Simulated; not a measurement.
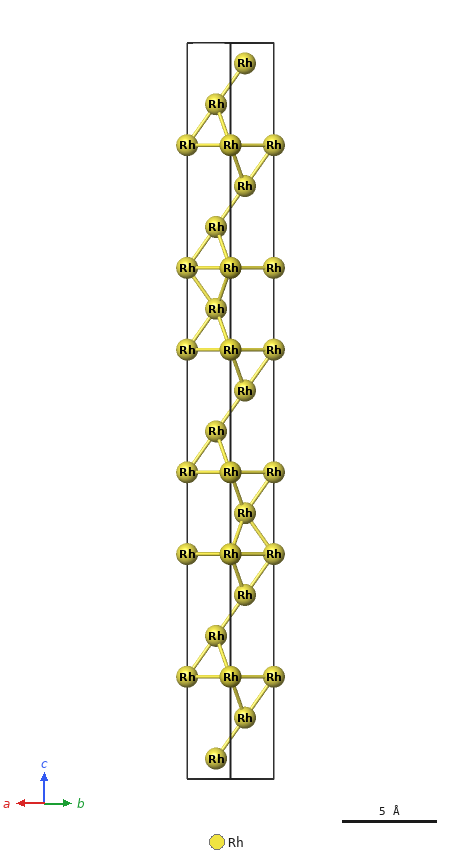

Drawn in the ball-and-stick manner and seen along [110]. Thin lines show the conventional unit cell, with boundary atoms drawn in all their periodic places.

Unit-cell dimensions: a = 2.69 Å, b = 2.69 Å, c = 39.52 Å, α = 90.00°, β = 90.00°, γ = 120.00°.

Sticks join Rh–Rh up to 3.01 Å (cut-off distances).

The composition is Rh.

**Which of the Bravais lattices applies?**

Rhombohedral (trigonal R) lattice; the crystal system is trigonal.

**Describe the bonded network.**

The bonds build a three-dimensional framework.

The model was built from a structure as deposited in the Crystallography Open Database. The cell was then strained or its atoms displaced on purpose. It was run through an electronic-structure code as a DFT input.

At this level of theory the run's own cell isn't at rest (compressed, at 6 GPa), so its distances can differ from those at equilibrium, the more so the softer the solid.

The PBE single point behind this (6 atoms in its input) took 41 s (wall time) on 2 threads of Arm Neoverse V2, with a peak memory of 1.5 GiB. The host was shared, so the time is rough. The program was a development build.
